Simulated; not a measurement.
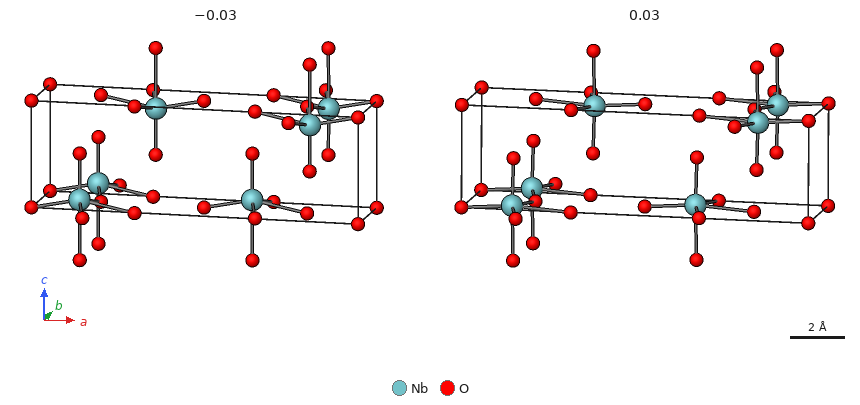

A crystal of Nb₂O₅ (set up in C2/m), under biaxial strain in the a–b plane (c and atoms relaxed), with energies (extrapolated to zero smearing) counted from the relaxed crystal, which is the row at zero. The picture shows the first and the last member. A ball-and-stick model of the conventional cell (2 times the calculation's cell), seen slightly off an axis. Lengths and directions refer to the drawn axes.

Computed with an electronic-structure code: DFT PBEsol, scalar-relativistic, plane waves, PAW. Settings: plane-wave cutoff 420 eV; k-point mesh 8 × 8 × 8; occupations gaussian; smearing width 0.02 eV; no spin polarisation; force threshold 0.008 eV/Å.

| strain | energy (meV/atom) | a (Å) | b (Å) | c (Å) | band gap (eV) |
| --- | --- | --- | --- | --- | --- |
| −0.03 | 30.35 | 12.482 | 3.706 | 4.061 | 2.38 |
| −0.015 | 7.87 | 12.675 | 3.763 | 4.002 | 2.34 |
| 0.0 | 0.00 | 12.868 | 3.820 | 3.958 | 2.17 |
| 0.015 | ? | ? | ? | ? | ? |
| 0.03 | 31.93 | 13.254 | 3.935 | 3.900 | 1.87 |

Q: One row is withheld. What does the calculation give there?

A: A parabola through three neighbouring rows (−0.015, 0.0, 0.03) gives, with Lagrange weights, (−0.3333)(7.87) + (1.0000)(0.00) + (0.3333)(31.93) = 8.02 meV/atom. The calculation gives 8.04 meV/atom (a = 13.061 Å, b = 3.878 Å, c = 3.925 Å). The estimate is 0.02 meV/atom too low. For the gap a parabola through the rows −0.015, 0.0, 0.03 gives 2.01 eV, and the calculation 2.01 eV (semilocal gaps, lower than measured ones as a rule). From the first member to the last: Nb–O 2.299 → 2.095 Å, Nb–Nb 3.269 → 3.400 Å, Nb–O 2.147 → 2.247 Å.

The whole series:

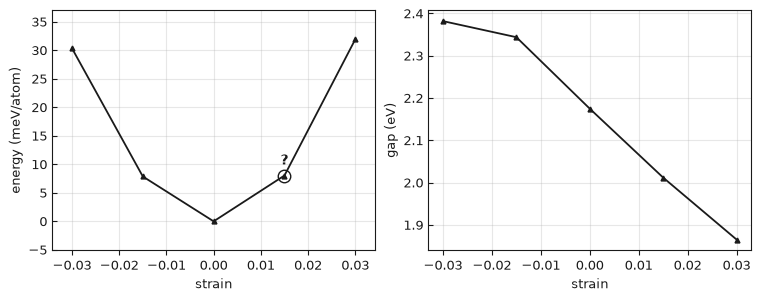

Whether another phase lies lower wasn't checked.

Wall time of the runs with 7 atoms in the input, where recorded: PBEsol single point, 12 s on 2 threads of Arm Neoverse V2; PBEsol cell relaxation (4 runs), 37 to 56 s each on 2 threads of AMD EPYC 9R45 (Zen 5). Launch command: `dft run input.yaml --threads 2 --pin off --max-ram 5120MiB --backend cpu --events-out ev --progress --plain --runs-dir out`. Each time covers all that its run computed. The hosts were shared, and the program was a development build.
